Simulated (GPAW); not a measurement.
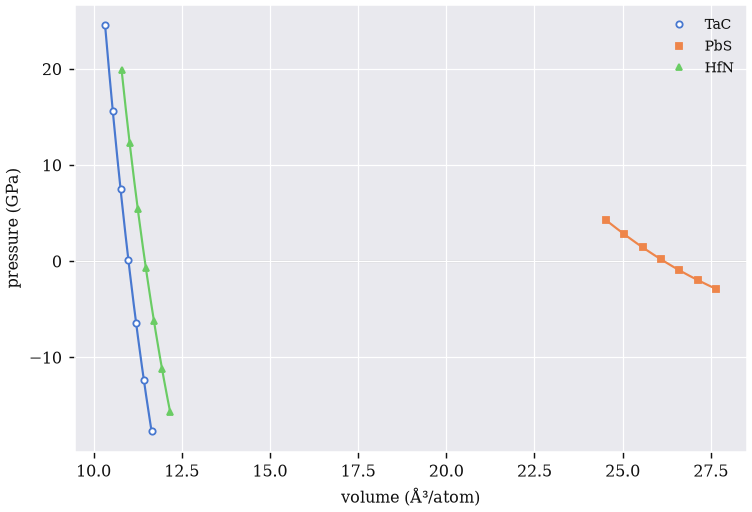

**Figure.** Pressure against volume, with one curve for each compound, for HfN, PbS and TaC (all in space group Fm-3m (No. 225)).

Settings that differ: TaC: wave cutoff 800 eV, k mesh 8×8×8; PbS: wave cutoff 600 eV, k mesh 6×6×6; HfN: wave cutoff 800 eV, k mesh 8×8×8.

The fitted equilibrium volumes, smallest first, are TaC 10.999, HfN 11.479, PbS 26.191 Å³/atom. The fitted bulk moduli, smallest first, are PbS 58.5, HfN 294.7, TaC 344.5 GPa. For TaC, the pressure falls from 24.54 GPa at volume 10.33 Å³/atom to −17.68 GPa at 11.64 Å³/atom, and changes sign near 10.99 Å³/atom. For PbS, the pressure falls from 4.29 GPa at volume 24.52 Å³/atom to −2.88 GPa at 27.65 Å³/atom, and changes sign near 26.18 Å³/atom. For HfN, the pressure falls from 19.93 GPa at volume 10.79 Å³/atom to −15.66 GPa at 12.17 Å³/atom, and changes sign near 11.46 Å³/atom.

Method: PAW DFT in plane waves, on a grid or in atomic orbitals, no spin polarisation; energies at scaled volumes of the given cell, shape and fractions fixed, counted from the fit's minimum, third-order Birch-Murnaghan fit (GPAW 26.7.0). Level: MS2.

- occupations: Fermi–Dirac
- smearing width: 0.05 eV
- potentials: GPAW PAW data sets (gpaw data 1.2.1)

Keep in mind: the fit and the printed pressures don't fully agree, or the minimum lies near the end of the range; spin-orbit coupling left out, heavy elements (PbS).

Time and hardware: 3 timed runs behind this (MS2 equation of state; inputs of 2 atoms) took 2.3 to 7 min of wall time each, on one thread of various Arm Neoverse and Intel Xeon processors. The hosts were shared with other jobs.
